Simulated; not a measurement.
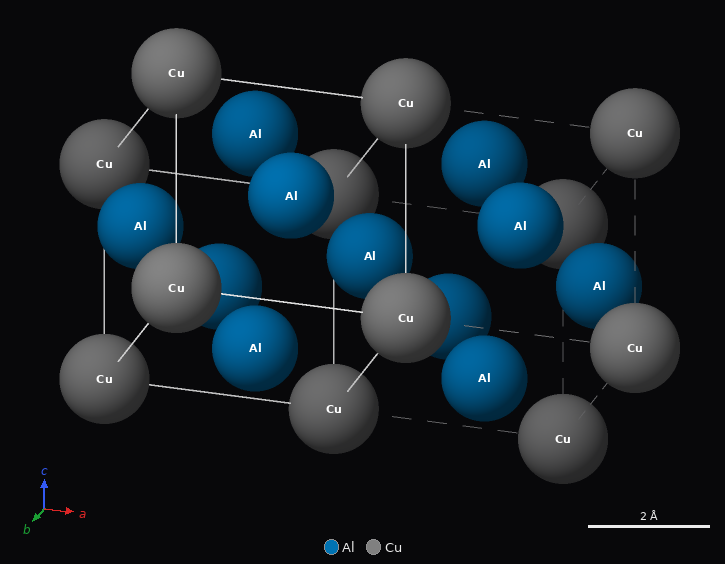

View from a general direction, drawn as a spheres-only model. A block of 2×1×1 cells is shown, with one unit cell in solid outline. Cell: a = 3.986 Å, b = 3.889 Å, c = 3.889 Å, α = 90.00°, β = 90.00°, γ = 90.00°.

Characterise what is shown.

The solid is Al3Cu. Strictly the space group is P4/mmm (No. 123, within 0.01 Å). It is a distorted form of a primitive cubic structure, space group Pm-3m (No. 221) within 0.25 Å: Cu₃Au (L1₂) type. The cell comprises 1 formula unit: 3 Al, 1 Cu. Each Al atom is coordinated by eight Al and four Cu in a cuboctahedral arrangement (about 2.8 Å to Al, 2.8 Å to Cu). Around each Cu lie twelve Al in a cuboctahedral arrangement at about 2.8 Å.

The cell started as a structure listed in the Materials Project. The cell was then strained or its atoms displaced on purpose. It was run through an electronic-structure code as a DFT input.

The r2SCAN single point behind this (4 atoms in its input) took 49 s on one thread of Intel Xeon at 2.5 GHz (Skylake/Cascade Lake), with a peak memory of 0.63 GiB. The host was shared, so the time is rough. The program was a development build.
